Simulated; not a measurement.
## Mg$_{15}$O$_{16}$ (charge −2): nudged elastic band (part 2 of 3)

Continued. System: Mg$_{15}$O$_{16}$ (defect cell, 31 atoms in the cell, total charge −2). Method: DFT PBE, scalar-relativistic, plane waves, PAW, no spin polarisation; cutoff 420 eV, 2×2×2 k-mesh, Gaussian smearing of 0.02 eV. The structure derives from an entry of the Crystallography Open Database.

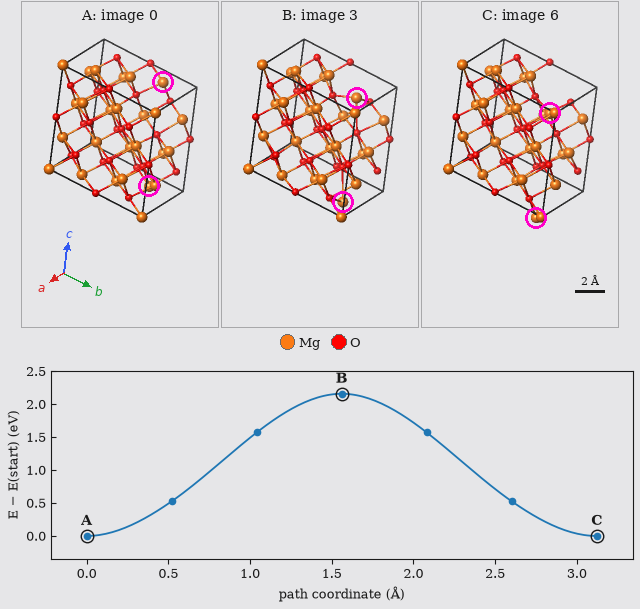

Figure 1. Images of the last band (counted from 0; ball-and-stick, simulation cell, seen slightly off an axis), with the moving atom and its periodic copies ringed, above the energy along the path; the line is a cubic interpolation that uses the forces. The highest image is number 3, 2.158 eV above the start and 2.158 eV above the end (the climbing image); start and end have the same energy. The path is 3.12 Å long, and Mg1 moves most (2.88 Å). The band converged in 6 iterations.

```
SCF converged after 5 iterations
Free energy (F): -37957.793489 eV
Harris-Foulkes:  -37957.793489 eV  (|F-HF|=3.10e-8)
Internal energy: -37957.793489 eV  (E = F + TS)
E sigma→0 (E₀):  -37957.793489 eV
Fermi energy:    10.045710 eV
--- Per-component energies (eV) ---
  E_band       = -4613.610902
  E_kinetic    = 4028.394787
  E_local      = -25748.162354  (includes V_loc(G=0)·N_el)
  E_nonlocal   = 2194.717317
  E_hartree    = 9010.078046
  E_xc         = -1667.151840
  E_vxc        = -2136.171843  (∫ρ·V_xc dr)
  E_paw        = -6909.275389  (= ΣΔE_a)
  E_vpaw       = -972.592328  (= ΣTr[D̂ρ^β])
  E_aug_tail   = 0.039759  (compensation charges beyond the density's cutoff)
  E_ewald      = -18866.433814
  E_smearing   = -0.000000  (= −TS)
  E_closure    = 0.000000  (closes the sum)
  E_deformation_potential = -34.053106  (in the stress; not in F)
  Σ components = -37957.793489   (vs F -37957.793489, Δ=0.00e0)
--- Forces (eV/Å), atoms counted from 1 ---
  atom   1  Mg    -0.00000192     0.00000007     0.00000121
  atom   2  Mg     0.01524314     0.00000007     0.01524016
  atom   3  Mg    -0.00844963    -0.00000003     0.00844950
  atom   4  Mg     0.00594103    -0.00404554    -0.00594130
  atom   5  Mg    -0.01524005     0.00000011    -0.01524308
  atom   6  Mg     0.00896083     0.00000005    -0.00107423
  atom   7  Mg    -0.00844950     0.00000002     0.00844942
  atom   8  Mg     0.00594131     0.00404530    -0.00594138
  atom   9  Mg    -0.00896282    -0.00000011     0.00107323
  atom  10  Mg    -0.00594126     0.00404000     0.00594105
  atom  11  Mg    -0.00107356     0.00000008     0.00896213
  atom  12  Mg     0.00844905    -0.00000000    -0.00844931
  atom  13  Mg     0.00107406     0.00000012    -0.00896151
  atom  14  Mg    -0.00594115    -0.00403999     0.00594101
  atom  15  Mg     0.00844921     0.00000009    -0.00844920
  atom  16  O      0.01283864     0.00000008    -0.00102416
  atom  17  O      0.01641969     0.00000001    -0.01641909
  atom  18  O      0.00102424    -0.00000004    -0.01283847
  atom  19  O     -0.00671761     0.00000067    -0.00671666
  atom  20  O      0.00671681    -0.00000068     0.00671800
  atom  21  O     -0.00767557     0.00000013     0.00767570
  atom  22  O      0.00767634     0.00000010    -0.00767610
  atom  23  O     -0.00671783    -0.00000073    -0.00671668
  atom  24  O      0.00671691     0.00000065     0.00671786
  atom  25  O     -0.00102512    -0.00000002     0.01283788
  atom  26  O     -0.01938864    -0.00113507    -0.01938977
  atom  27  O     -0.01642034    -0.00000013     0.01642101
  atom  28  O      0.01938987    -0.00113516     0.01938870
  atom  29  O     -0.01283780     0.00000004     0.00102527
  atom  30  O     -0.01938878     0.00113504    -0.01938977
  atom  31  O      0.01938985     0.00113510     0.01938882
  max |Σ_I F_I| component: 5.95e-7 eV/Å
--- Band table (eV) ---
  k-point 0: bands = ["-66.0926", "-65.5704", "-65.5697", "-65.5685", "-65.5677", "-65.5458", "-65.5450", "-65.5438", "-65.5431", "-65.1766", "-65.1758", "-64.9584", "-64.9577", "-64.9561", "-64.9554", "-32.9334", "-32.8838", "-32.7604", "-32.3609", "-32.3524", "-32.3509", "-32.3460", "-32.3373", "-32.3352", "-32.3345", "-32.3247", "-32.3246", "-32.3237", "-32.3179", "-32.3172", "-32.3120", "-32.3094", "-32.3090", "-32.3053", "-32.2977", "-32.2964", "-32.2957", "-32.2946", "-32.2831", "-32.2826", "-32.2811", "-32.2796", "-31.9526", "-31.9517", "-31.9315", "-31.9301", "-31.9280", "-31.9173", "-31.7438", "-31.7427", "-31.7412", "-31.7406", "-31.7401", "-31.7310", "-31.7274", "-31.7222", "-31.6958", "-31.6877", "-31.6835", "-31.6693", "-9.5155", "-9.5033", "-9.2183", "-9.1850", "-8.8053", "-8.7530", "-8.7478", "-8.6277", "-8.5422", "-8.5351", "-8.4708", "-8.4314", "-8.2739", "-8.2406", "-8.1424", "-8.1099", "3.2005", "3.3605", "3.3678", "3.4129", "3.5156", "3.5295", "3.5536", "3.5998", "3.6557", "3.6847", "3.7095", "4.1849", "4.6365", "4.6461", "4.6561", "4.7247", "5.0286", "5.1462", "5.2313", "5.2345", "5.3501", "5.4361", "5.4418", "5.5275", "5.5950", "5.7109", "5.7539", "5.8952", "6.1201", "6.2062", "6.2089", "6.2637", "6.2709", "6.3835", "6.3853", "6.4098", "6.4170", "6.4233", "6.5309", "6.5748", "6.8623", "6.9602", "6.9848", "6.9910", "6.9914", "7.1515", "7.1806", "7.3558", "13.4250", "14.0970", "14.1248", "14.2659", "16.0472", "16.1542", "16.6208", "16.6499", "16.8024", "16.8857", "16.8971", "16.9184", "16.9767", "17.0599", "17.0826", "17.0850", "17.5760", "18.0944", "18.1777", "18.3928", "18.5624", "18.5791", "18.7438", "18.8122", "18.8494", "18.8844", "18.9448", "19.0511", "19.4582", "19.6831", "19.6860"]
  k-point 1: bands = ["-66.0926", "-65.5701", "-65.5701", "-65.5680", "-65.5680", "-65.5455", "-65.5455", "-65.5434", "-65.5434", "-65.1766", "-65.1758", "-64.9581", "-64.9581", "-64.9557", "-64.9557", "-32.9334", "-32.8838", "-32.7605", "-32.3592", "-32.3563", "-32.3475", "-32.3474", "-32.3334", "-32.3325", "-32.3322", "-32.3316", "-32.3268", "-32.3265", "-32.3224", "-32.3210", "-32.3040", "-32.3038", "-32.3021", "-32.3017", "-32.3007", "-32.3003", "-32.2981", "-32.2977", "-32.2839", "-32.2823", "-32.2812", "-32.2792", "-31.9527", "-31.9516", "-31.9315", "-31.9302", "-31.9279", "-31.9173", "-31.7443", "-31.7425", "-31.7411", "-31.7400", "-31.7369", "-31.7365", "-31.7242", "-31.7238", "-31.6937", "-31.6935", "-31.6745", "-31.6743", "-9.7518", "-9.1570", "-9.1472", "-9.0668", "-9.0316", "-8.8166", "-8.7070", "-8.7013", "-8.5873", "-8.5294", "-8.4323", "-8.4184", "-8.3641", "-8.1941", "-8.1086", "-8.0883", "2.9847", "3.1103", "3.2542", "3.3491", "3.5168", "3.5401", "3.6804", "3.8413", "3.8533", "3.9647", "4.1700", "4.2528", "4.3765", "4.4500", "4.4784", "4.5606", "4.6793", "4.7047", "4.9046", "5.4207", "5.5388", "5.6420", "5.7737", "5.8832", "5.8997", "5.9573", "5.9810", "6.0007", "6.1076", "6.1153", "6.1297", "6.2495", "6.2845", "6.2952", "6.3429", "6.3855", "6.4282", "6.4900", "6.5168", "6.6304", "6.7158", "6.7372", "6.8505", "6.9130", "7.0137", "7.0609", "7.1100", "7.2476", "12.7356", "14.7374", "14.9393", "15.2995", "15.6341", "15.7181", "15.7484", "15.9000", "16.0279", "16.4438", "16.9249", "16.9608", "17.2961", "17.4377", "17.5335", "17.8327", "17.8446", "17.9418", "18.1004", "18.2367", "18.3361", "18.4289", "18.9420", "18.9423", "18.9528", "18.9565", "19.0630", "19.1983", "19.2234", "19.3808", "19.4264"]
  k-point 2: bands = ["-66.0926", "-65.5705", "-65.5696", "-65.5685", "-65.5677", "-65.5458", "-65.5451", "-65.5439", "-65.5430", "-65.1766", "-65.1758", "-64.9584", "-64.9577", "-64.9561", "-64.9554", "-32.9334", "-32.8838", "-32.7604", "-32.3614", "-32.3523", "-32.3508", "-32.3459", "-32.3393", "-32.3372", "-32.3304", "-32.3239", "-32.3235", "-32.3223", "-32.3198", "-32.3171", "-32.3111", "-32.3100", "-32.3082", "-32.3075", "-32.2995", "-32.2976", "-32.2948", "-32.2927", "-32.2838", "-32.2822", "-32.2805", "-32.2799", "-31.9526", "-31.9517", "-31.9315", "-31.9302", "-31.9279", "-31.9173", "-31.7438", "-31.7427", "-31.7412", "-31.7407", "-31.7401", "-31.7308", "-31.7268", "-31.7229", "-31.6965", "-31.6872", "-31.6832", "-31.6695", "-9.7348", "-9.3108", "-9.0893", "-9.0717", "-8.8507", "-8.8104", "-8.7185", "-8.7016", "-8.6967", "-8.5458", "-8.4462", "-8.3740", "-8.3301", "-8.2468", "-8.1141", "-8.0603", "2.9819", "3.0753", "3.2074", "3.4100", "3.5673", "3.6490", "3.6570", "3.7491", "3.8779", "3.9812", "4.1289", "4.1796", "4.3423", "4.4527", "4.5066", "4.6162", "4.6601", "4.6893", "4.9676", "5.3662", "5.5315", "5.6832", "5.6977", "5.8024", "5.9270", "6.0391", "6.0617", "6.0630", "6.0960", "6.1681", "6.1822", "6.1967", "6.2602", "6.2722", "6.3659", "6.3686", "6.4284", "6.4847", "6.5242", "6.5949", "6.6490", "6.7673", "6.8458", "6.8632", "6.9135", "7.0449", "7.2226", "7.2676", "12.7886", "14.5385", "15.1038", "15.3693", "15.6225", "15.6286", "15.6292", "15.9379", "16.1058", "16.4985", "16.9313", "17.0268", "17.2260", "17.3580", "17.3662", "17.7912", "17.8788", "18.0137", "18.0674", "18.4031", "18.5442", "18.5579", "18.8235", "18.9164", "19.0204", "19.0308", "19.0566", "19.0807", "19.1289", "19.4581", "19.5002"]
  k-point 3: bands = ["-66.0926", "-65.5701", "-65.5701", "-65.5680", "-65.5680", "-65.5455", "-65.5455", "-65.5434", "-65.5434", "-65.1766", "-65.1758", "-64.9581", "-64.9581", "-64.9557", "-64.9557", "-32.9334", "-32.8838", "-32.7605", "-32.3592", "-32.3563", "-32.3475", "-32.3474", "-32.3334", "-32.3325", "-32.3322", "-32.3316", "-32.3268", "-32.3265", "-32.3224", "-32.3210", "-32.3040", "-32.3038", "-32.3021", "-32.3017", "-32.3007", "-32.3003", "-32.2981", "-32.2977", "-32.2839", "-32.2823", "-32.2812", "-32.2792", "-31.9527", "-31.9516", "-31.9315", "-31.9302", "-31.9279", "-31.9173", "-31.7443", "-31.7425", "-31.7411", "-31.7400", "-31.7369", "-31.7365", "-31.7242", "-31.7238", "-31.6937", "-31.6935", "-31.6745", "-31.6743", "-9.7518", "-9.1570", "-9.1472", "-9.0668", "-9.0316", "-8.8166", "-8.7070", "-8.7013", "-8.5873", "-8.5294", "-8.4323", "-8.4184", "-8.3641", "-8.1941", "-8.1086", "-8.0883", "2.9847", "3.1103", "3.2542", "3.3491", "3.5168", "3.5401", "3.6804", "3.8413", "3.8533", "3.9647", "4.1700", "4.2528", "4.3765", "4.4500", "4.4784", "4.5606", "4.6793", "4.7047", "4.9046", "5.4207", "5.5388", "5.6420", "5.7737", "5.8832", "5.8997", "5.9573", "5.9810", "6.0007", "6.1076", "6.1153", "6.1297", "6.2495", "6.2845", "6.2952", "6.3429", "6.3855", "6.4282", "6.4900", "6.5168", "6.6304", "6.7158", "6.7372", "6.8505", "6.9130", "7.0137", "7.0609", "7.1100", "7.2476", "12.7356", "14.7374", "14.9393", "15.2995", "15.6341", "15.7181", "15.7484", "15.9000", "16.0279", "16.4438", "16.9249", "16.9608", "17.2961", "17.4377", "17.5335", "17.8327", "17.8446", "17.9418", "18.1004", "18.2367", "18.3361", "18.4289", "18.9420", "18.9423", "18.9528", "18.9565", "19.0630", "19.1983", "19.2234", "19.3808", "19.4264"]
this run last wrote the band of iteration 6 to [file]
--- NEB band (7 images, 6 band iterations, 226 SCF iterations) ---
  forward barrier  = 2.158249 eV
  backward barrier = 2.158249 eV
  lagrangian_above_aufbau_ev (what the smearing adds, to first order; not taken off the barriers): saddle image +0.000000 eV, end points +0.000000 and +0.000000 eV
  climbing image's point = of an order that was not read
  energies are F+E_penalty+E_count in eV, relative to image 0
  image     s (Å)  Δ vs image 0  max|band force component| (eV/Å)
      0    0.0000      0.000000                                 —
      1    0.5204      0.525694                          1.177e-2
      2    1.0407      1.570712                          1.386e-2
  *   3    1.5610      2.158249                          1.939e-2
      4    2.0813      1.570712                          1.386e-2
      5    2.6016      0.525695                          1.177e-2
      6    3.1220      0.000001                                 —
  climbing-image geometry (image 3):
  cell:  # Å, volume = 307.8662 Å³
    - [4.2537045194, -4.2537045194, 4.2537045194]
    - [-4.2537045194, 4.2537045194, 4.2537045194]
    - [-4.2537045194, -4.2537045194, -4.2537045194]
  atoms:
    - { symbol: Mg, position: [0.3749999852103012, 0.749999987492843, -0.12500000150620794] }
    - { symbol: Mg, position: [0.7461032004571603, 0.7500000049054225, 0.503896805851263] }
    - { symbol: Mg, position: [-0.004544436232469917, -0.009088881515541158, 0.995455561142276] }
    - { symbol: Mg, position: [0.2446144192373668, 0.00849924900692764, 0.7446144151739573] }
    - { symbol: Mg, position: [0.0038968028750051564, 0.750000004798101, 0.24610320363615534] }
    - { symbol: Mg, position: [0.7525729077963883, 0.2443850606836933, -0.008187845554910478] }
    - { symbol: Mg, position: [0.49545555791741624, -0.009088881234729524, 0.49545555503695166] }
    - { symbol: Mg, position: [0.7638848309200965, 0.00849924790678358, 0.2638848279101062] }
    - { symbol: Mg, position: [-0.002572911490404922, 0.2556149276277654, 0.7581878371980527] }
    - { symbol: Mg, position: [0.5053855412973272, 0.4915007191406204, 0.00538553834597878] }
    - { symbol: Mg, position: [0.25818785169571634, 0.255614942863664, 0.497427092357884] }
    - { symbol: Mg, position: [0.7545444654544825, 0.5090889201483423, 0.7545444621616031] }
    - { symbol: Mg, position: [0.49181216718659004, 0.24438507716258998, 0.25257290912457125] }
    - { symbol: Mg, position: [-0.013884820249992123, 0.4915007182033668, 0.486115177228974] }
    - { symbol: Mg, position: [0.2545444581569969, 0.5090889187537206, 0.2545444548025139] }
    - { symbol: O, position: [0.24679616810062882, 0.009217935979217058, 0.2624217692436814] }
    - { symbol: O, position: [0.5251099176338895, 0.05021983901325866, 0.025109921484474995] }
    - { symbol: O, position: [0.7624217657310859, 0.009217932618680149, 0.746796167357035] }
    - { symbol: O, position: [0.001043750469641904, 0.24999999473570494, 0.24895625438978508] }
    - { symbol: O, position: [0.2489562424150839, 0.24999999422172944, 0.001043740671247392] }
    - { symbol: O, position: [-0.0023988089740851204, -0.0047976135586863256, 0.4976011954436449] }
    - { symbol: O, position: [0.7523988005007131, 0.5047976059615166, 0.25239880605480897] }
    - { symbol: O, position: [0.5010437397960723, 0.24999999494517788, 0.7489562437796987] }
    - { symbol: O, position: [0.7489562535725421, 0.24999999532592593, 0.501043752751846] }
    - { symbol: O, position: [-0.012421762399307368, 0.49078207502121146, 0.003203837765629325] }
    - { symbol: O, position: [0.5056442618702609, 0.7500000024443358, 0.2441434691281676] }
    - { symbol: O, position: [0.22489006587560847, 0.44978013800802025, 0.7248900705021443] }
    - { symbol: O, position: [0.7441434748527282, 0.750000003882819, 0.005644266343375561] }
    - { symbol: O, position: [0.5032038375343493, 0.49078207918653627, 0.48757824161318564] }
    - { symbol: O, position: [0.005856534728446037, 0.7500000033027566, 0.7443557419114] }
    - { symbol: O, position: [0.2443557380603621, 0.7500000029682263, 0.5058565286507071] }
```

The PBE path search behind this (31 atoms in its input) took 3.5 min of wall time on 4 threads of Intel Xeon Platinum 8259CL (Skylake/Cascade Lake), with a peak memory of 1.7 GiB. The command was `dft run input.yaml --threads 4 --pin off --max-ram 10240MiB --backend cpu --events-out ev --progress --plain --runs-dir out`. The host was shared, and the program was a development build.
